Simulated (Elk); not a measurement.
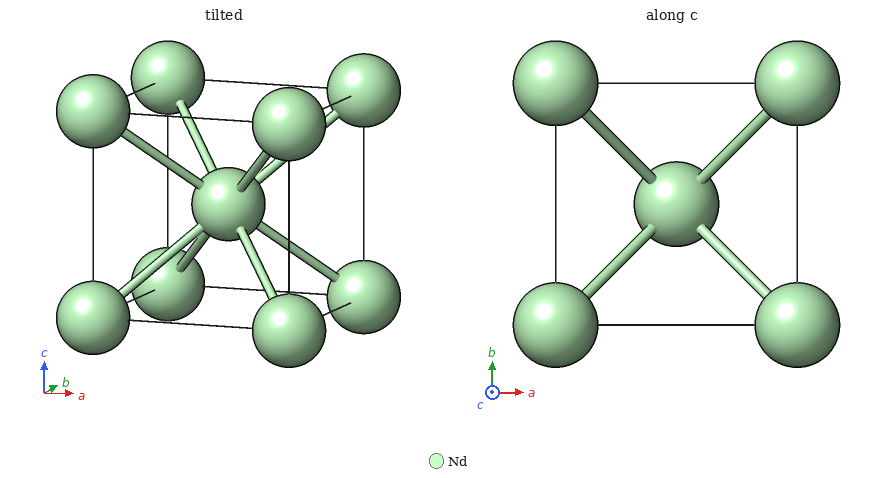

A ball-and-stick rendering, viewed slightly off an axis and along the c axis. Lines trace the edges of the conventional unit cell.

The lattice constants are a = 4.18 Å, b = 4.18 Å, c = 4.18 Å, α = 90.00°, β = 90.00°, γ = 90.00°.

How many atoms does the box hold, once sharing is allowed for?

2 (neodymium), counting shared atoms by their share.

State the space group and its number.

Im-3m (No. 229), with Nd on 2a.

Give the prototype.

Body-centred cubic (W type).

How many neighbours does Nd have, and of what kind?

Eight Nd in a cubic arrangement at about 3.6 Å.

What is the topology of the bonding, in broad terms?

The bonds build a three-dimensional framework.

Source of the structure: a structure listed in the Materials Project. The cell was then strained or its atoms displaced on purpose. It was run through Elk as a DFT input.

The Elk run behind this took 26 s on one thread (processor not recorded). Command: `OMP_NUM_THREADS=1 elk`.
